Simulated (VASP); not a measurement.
System Ti₂GeC (space group P6_3/mmc, No. 194); source of the atomic positions: a cell listed in the Materials Project, as set up for an electronic-structure calculation.

```cif
data_structure
_symmetry_space_group_name_H-M 'P 1'
_symmetry_Int_Tables_number 1
_cell_length_a 3.0873
_cell_length_b 3.0873
_cell_length_c 12.9156
_cell_angle_alpha 90.000
_cell_angle_beta 90.000
_cell_angle_gamma 120.000
_cell_volume 106.61
loop_
_atom_site_label
_atom_site_type_symbol
_atom_site_fract_x
_atom_site_fract_y
_atom_site_fract_z
_atom_site_occupancy
Ge1 Ge 0.33333 0.66667 0.75000 1
Ge2 Ge 0.66667 0.33333 0.25000 1
Ti1 Ti 0.66667 0.33333 0.91066 1
Ti2 Ti 0.33333 0.66667 0.08934 1
Ti3 Ti 0.33333 0.66667 0.41066 1
Ti4 Ti 0.66667 0.33333 0.58934 1
C1 C 0.00000 0.00000 0.00000 1
C2 C 0.00000 0.00000 0.50000 1
```

Describe the stacking along c, with columns A (0, 0), B (1/3, 2/3), C (2/3, 1/3) of the hexagonal mesh.

C(A) – Ti(B) – Ge(C) – Ti(B) – C(A) – Ti(C) – Ge(B) – Ti(C) (eight layers in 12.92 Å).

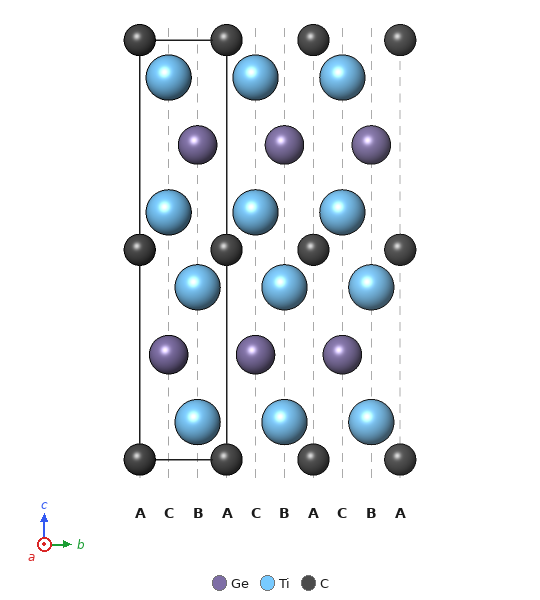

Projection along an edge of the hexagonal mesh, stacking direction c upwards. The dashed lines mark the three columns A (0, 0), B (1/3, 2/3) and C (2/3, 1/3). The sequence starts with the first layer at or above the cell's origin.

Run time: the PBE single point behind this (8 atoms in its input) needed 3 min (wall time) on one MPI rank of Intel Xeon Platinum 8259CL (Skylake/Cascade Lake). The command was `mpirun -np 1 vasp_std > vasp.out`. The host was shared with other jobs.
